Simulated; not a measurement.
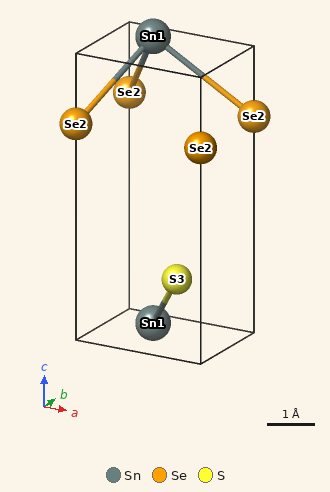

**Figure 1.** The structure (ball-and-stick view of the cell of the calculation, seen slightly off an axis; atoms are numbered from 1 in the order of the input). Near neighbours in the crystal (not all of them lie inside the picture): Sn has 3 S at 2.64 Å and 3 Se at 2.78 Å; Se has 3 Sn at 2.78 Å; S has 3 Sn at 2.64 Å.

## SnSeS: a failed or faulty run and its cure

System: SnSeS (3 atoms in the cell).
Method of run A: DFT, PBEsol, plane waves, PAW.

The structure derives from a Materials Project entry. Text and figures count atoms from 1; the logs count them from 0 in places.

### Input, run A
```yaml
crystal:
  lattice:
    - [3.9158751022, 0.0, 0.0]
    - [-1.9579375511, 3.3912473165, 0.0]
    - [0.0, 0.0, 6.2456541448]
  atoms:
    - { symbol: sn, position: [0.33333333, 0.66666667, 0.0143125734] }
    - { symbol: Se, position: [0.0, 0.0, 0.7543477733] }
    - { symbol: S, position: [0.66666667, 0.33333333, 0.2313406534] }
basis:
  ecutwfc: 420
kpoints:
  mp_grid: { grid: [9, 9, 4] }
hamiltonian:
  xc: pbesol
scf:
  occupations: { method: gaussian, width: 0.02 }
  max_iter: 100
output:
  forces: true
  eigenvalues: true
  stress: true
```

Launched with:
```bash
dft run input.yaml --threads 1 --pin off --max-ram 1331MiB --backend cpu --events-out ev --progress --plain --runs-dir out
```

Hardware: 1 CPU thread, shared host.

### Output (run A)
```
Error: YAML parse error: error: line 7 column 17: `sn` is not an element symbol (H … Og, case-exact)
 --> <input>:7:17
  |
5 |     - [0.0, 0.0, 6.2456541448]
6 |   atoms:
7 |     - { symbol: sn, position: [0.33333333, 0.66666667, 0.0143125734] }
  |                 ^ `sn` is not an element symbol (H … Og, case-exact)
8 |     - { symbol: Se, position: [0.0, 0.0, 0.7543477733] }
9 |     - { symbol: S, position: [0.66666667, 0.33333333, 0.2313406534] }
  |
```

Diagnose this run and give a change of the input that cures it.

A setting was made wrong on purpose: an unknown element (`crystal.atoms[0].symbol`). The program refused the input: “YAML parse error: error: line 7 column 17: `sn` is not an element symbol (H … Og, case-exact) --> <input>:7:17 | 5 | - [0.0, 0.0, 6.2456541448] 6 | atoms: 7 | - { symbol: sn, position: [0.33333333, 0.66666667, 0.0143125734] } | ^ `sn` is not an element symbol (H … Og, case-exact) 8 | - { symbol: Se, position: [0.0, …”

A run of the same system that converges differs from this input as follows (lines with − go, lines with + come):
```diff
-    - { symbol: sn, position: [0.33333333, 0.66666667, 0.0143125734] }
+    - { symbol: Sn, position: [0.33333333, 0.66666667, 0.0143125734] }
-  max_iter: 100
```

### Output, shortened to warnings, some set-up lines, iterations and results (run B)
```
Basis set: ecut = 420 eV, 1641 PW (Γ), exchange–correlation on 54×54×90 points (8 copies of the dense FFT grid, shifted against one another)
Symmetry: 6 space group operations
k-points: 43 of 324 (time reversal used)
Initial density: superposition of atomic densities (neutral atoms: chi_scale 0, normalization atom), corrected by the library's trained network
[...]
SCF iter   1: F=—  HF=-12259.820798 eV  |F-HF|=—  |Δ(HF+E_count)|=         —  Δρ=3.51e-3  dr2=2.11e-2  ethr=1.77e-3  ⟨swp⟩=6.6  Hψ=4795  notcnv=0
SCF iter   2: F=—  HF=-12259.814562 eV  |F-HF|=—  |Δ(HF+E_count)|=   6.24e-3  Δρ=1.21e-3  dr2=1.38e-3  ethr=5.87e-5  ⟨swp⟩=2.5  Hψ=1586  notcnv=0
SCF iter   3: F=—  HF=-12259.814358 eV  |F-HF|=—  |Δ(HF+E_count)|=   2.04e-4  Δρ=5.33e-4  dr2=2.82e-4  ethr=3.84e-6  ⟨swp⟩=2.0  Hψ=1677  notcnv=0
SCF iter   4: F=—  HF=-12259.814425 eV  |F-HF|=—  |Δ(HF+E_count)|=   6.68e-5  Δρ=2.08e-4  dr2=4.33e-5  ethr=7.83e-7  ⟨swp⟩=2.0  Hψ=1682  notcnv=0
SCF iter   5: F=—  HF=-12259.814434 eV  |F-HF|=—  |Δ(HF+E_count)|=   8.73e-6  Δρ=5.79e-5  dr2=4.35e-6  ethr=1.20e-7  ⟨swp⟩=2.0  Hψ=1694  notcnv=0
SCF iter   6: F=—  HF=-12259.814439 eV  |F-HF|=—  |Δ(HF+E_count)|=   4.84e-6  Δρ=2.10e-5  dr2=4.44e-7  ethr=1.21e-8  ⟨swp⟩=2.6  Hψ=1720  notcnv=0
SCF iter   7: F=-12259.814440 eV  HF=-12259.814440 eV  |F-HF|=1.29e-7  |Δ(HF+E_count)|=   1.20e-6  Δρ=7.36e-6  dr2=7.49e-8  ethr=2.78e-10  ⟨swp⟩=6.1  Hψ=4431  notcnv=0
SCF 1 converged in 7 iterations: F = -12259.814440 eV  dr2 = 7.49e-8
SCF converged after 7 iterations
Free energy (F): -12259.814440 eV
Harris-Foulkes:  -12259.814440 eV  (|F-HF|=1.29e-7)
Internal energy: -12259.814440 eV  (E = F + TS)
E sigma→0 (E₀):  -12259.814440 eV
Fermi energy:    5.924847 eV
--- Per-component energies (eV) ---
  E_band       = -551.672570
  E_kinetic    = 409.050463
  E_local      = -4366.022860  (includes V_loc(G=0)·N_el)
  E_nonlocal   = -592.943363
  E_hartree    = 2213.050182
  E_xc         = -575.220906
  E_vxc        = -278.213384  (∫ρ·V_xc dr)
  E_paw        = -6522.011453  (= ΣΔE_a)
  E_vpaw       = -149.650634  (= ΣTr[D̂ρ^β])
  E_aug_tail   = -0.000607  (compensation charges beyond the density's cutoff)
  E_ewald      = -2827.071135
  E_core_change = 1.355240  (= ΣΔE_core)
  E_smearing   = -0.000000  (= −TS)
  E_closure    = 0.000000  (closes the sum)
  Σ components = -12259.814440   (vs F -12259.814440, Δ=0.00e0)
--- Forces (eV/Å), atoms counted from 1 ---
  atom   1  Sn    -0.00000000     0.00000000    -0.82596506
  atom   2  Se     0.00000000    -0.00000000     0.58856047
  atom   3  S      0.00000000     0.00000000     0.23744161
  max |Σ_I F_I| component: 3.70e-5 eV/Å
--- Stress (GPa, compression-positive) ---
       -5.744478      -0.000000      -0.000000
        0.000000      -5.744478       0.000000
       -0.000000      -0.000000      -1.867047
  P = ⅓ Tr σ = -4.4520 GPa (-44.520 kbar)
```

### The two runs side by side

| quantity | run A | run B |
| --- | --- | --- |
| outcome | refused | converged |
| free energy per atom (eV) | – | −4086.6048 |
| gap on the mesh (eV) | – | 0.67 |
| pressure (GPa) | – | −4.45 |
| volume per atom (Å³) | – | 27.65 |
| largest force (eV/Å) | – | 0.826 |
| SCF iterations | – | 7 |
| irreducible k-points | – | 43 |
| plane waves at Γ | – | 1641 |
